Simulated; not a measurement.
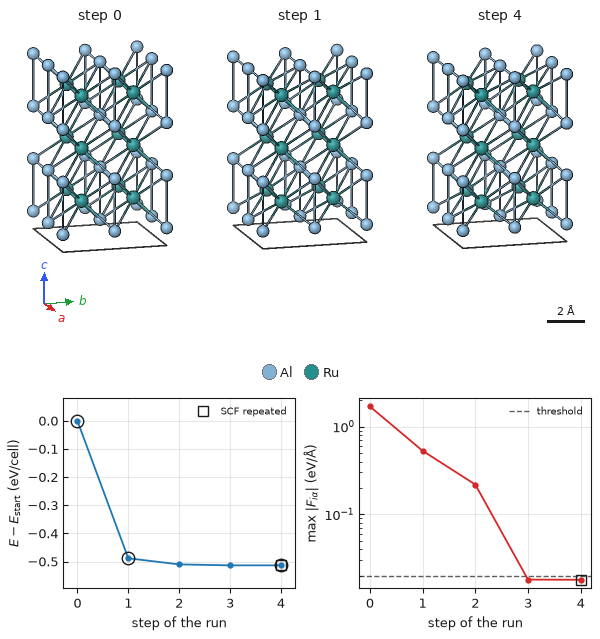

Frames of a relaxation of a slab of composition Al₄Ru₃ (cut from the Pm-3m phase), marked on the history of the run. The picture is a ball-and-stick view of the 2 × 2 repeat of the cell, outlined in the plane, without the vacuum, seen slightly off an axis.

Case: (1 0 0) slab, atoms relaxed. The slab is the (1 0 0) face of AlRu.

All numbers below come from an electronic-structure code, DFT r2SCAN, scalar-relativistic, plane waves, PAW. Set-up: plane-wave cutoff 500 eV; k-point mesh 12 × 12 × 1; occupations gaussian; smearing width 0.1 eV; no spin polarisation; dipole correction; atoms relaxed in a fixed cell; force threshold 0.02 eV/Å; at most 60 steps.

Describe the path.

Answer. The largest moves relative to the structure's centre, 0.22 Å, are those of Al atoms. By element the largest moves are Al 0.22 Å, Ru 0.05 Å. The lattice vectors keep their values. Among the contacts that change: Al–Al 2.983 → 2.786 Å, Al–Ru 2.583 → 2.437 Å, Al–Ru 2.583 → 2.627 Å, Al–Ru 2.583 → 2.568 Å. Among the angles between lasting bonds that change: Ru–Al–Ru 109.5° → 119.9°, Ru–Al–Ru 70.5° → 75.5°. After 3 accepted moves (4 points after the start) the energy has fallen by 0.513 eV per cell of the calculation. Largest force component: 1.7 eV/Å at the start, 0.018 eV/Å at the end. 1 step only repeated the SCF at the same geometry. The run took 7.5 min on 1 thread of Intel(R) Xeon(R) Processor @ 2.50GHz (Skylake/Cascade Lake) (shared host), peak memory 0.9 GiB. From step 0 to 1: Al atoms move most (0.19 Å), energy −0.488 eV per cell of the calculation. From step 1 to 4: Al atoms move most (0.03 Å), energy −25.1 meV per cell of the calculation.

```json
{"step": "0", "E − E(0), meV/atom": "0.00", "largest force component, eV/Å": "1.6934", "note": ""}
{"step": "1", "E − E(0), meV/atom": "-69.74", "largest force component, eV/Å": "0.5297", "note": ""}
{"step": "2", "E − E(0), meV/atom": "-72.84", "largest force component, eV/Å": "0.2189", "note": ""}
{"step": "3", "E − E(0), meV/atom": "-73.33", "largest force component, eV/Å": "0.0181", "note": ""}
{"step": "4", "E − E(0), meV/atom": "-73.33", "largest force component, eV/Å": "0.0180", "note": "same geometry, SCF repeated"}
```
